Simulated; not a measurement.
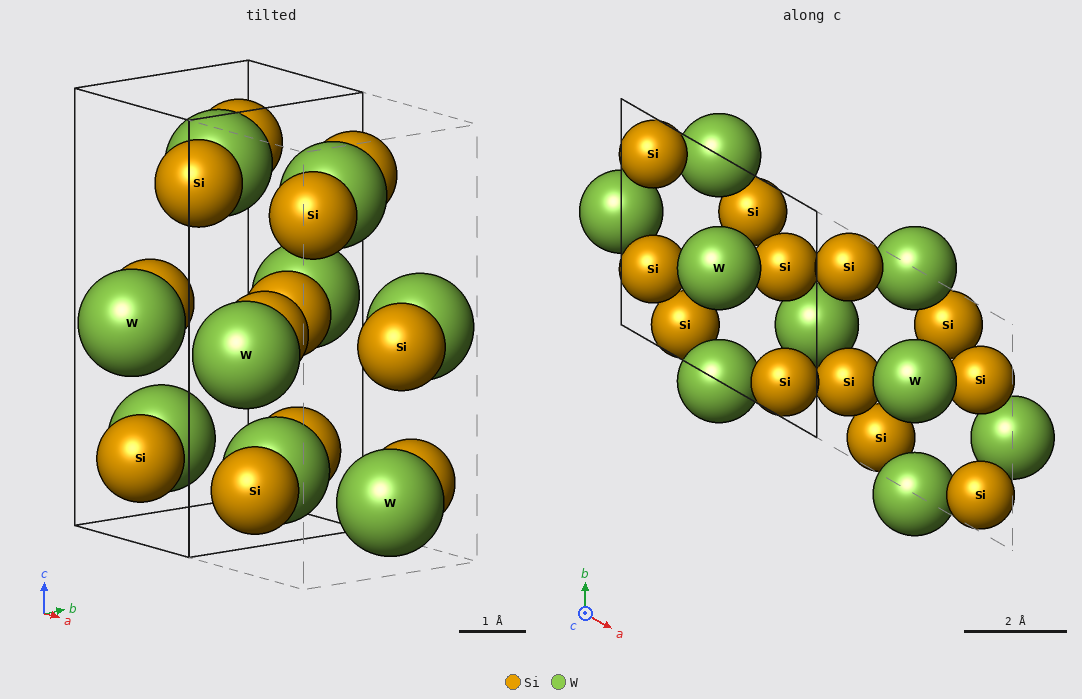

View slightly off an axis and along the c axis, drawn as a spheres-only model. The structure is repeated 2×1×1 times; solid lines mark one simulation cell.

Input
```yaml
crystal:
  lattice:
    - [4.4616844367, 0.0, 0.0]
    - [-2.2308422184, 3.8639320658, 0.0]
    - [0.0, 0.0, 6.7683901565]
  atoms:
    - { symbol: Si, position: [0.8361793875, 0.6723587749, 0.5] }
    - { symbol: Si, position: [0.1638206125, 0.8361793875, 0.8333333333] }
    - { symbol: Si, position: [0.6723587749, 0.8361793875, 0.1666666667] }
    - { symbol: Si, position: [0.1638206125, 0.3276412251, 0.5] }
    - { symbol: Si, position: [0.8361793875, 0.1638206125, 0.8333333333] }
    - { symbol: Si, position: [0.3276412251, 0.1638206125, 0.1666666667] }
    - { symbol: W, position: [0.0, 0.5, 0.1666666667] }
    - { symbol: W, position: [0.5, 0.5, 0.8333333333] }
    - { symbol: W, position: [0.5, 0.0, 0.5] }
basis:
  ecutwfc: 420
kpoints:
  mp_grid: { grid: [12, 12, 6] }
hamiltonian:
  xc: pbesol
scf:
  occupations: { method: gaussian, width: 0.15 }
output:
  forces: true
  stress: true
  eigenvalues: true
```
Run as:
```sh
dft run input.yaml --threads 2 --pin off --max-ram 5120MiB --backend cpu --events-out ev --progress --plain --runs-dir out
```

Computed with DFT PBEsol, scalar-relativistic, plane waves, PAW. Settings: cutoff 420 eV, a 12×12×6 k-point grid, Gaussian smearing of 0.15 eV, no spin polarisation.

> Does it come out as a metal, or with a gap?

A semiconductor at this level, with a gap of 0.22 eV on the k-mesh (the true edges may lie between mesh points, so the gap can be somewhat smaller).

> State the hydrostatic pressure.

The computed pressure is 6.8 GPa (compressed: it would expand). The stress isn't hydrostatic: its largest component is 11.6 GPa in size.

The cell started as a structure listed in the Materials Project. The cell was then strained or its atoms displaced on purpose. It went into a calculation with the program.

At this level of theory the run's own cell isn't at rest (compressed, at 7 GPa), so its distances can differ from those at equilibrium, the more so the softer the solid.

The PBEsol single point behind this (9 atoms in its input) took 4.8 s (wall time) on 2 threads of AMD EPYC 9R45 (Zen 5), with a peak memory of 0.55 GiB. The host was shared, so the time is rough. The program was a development build.
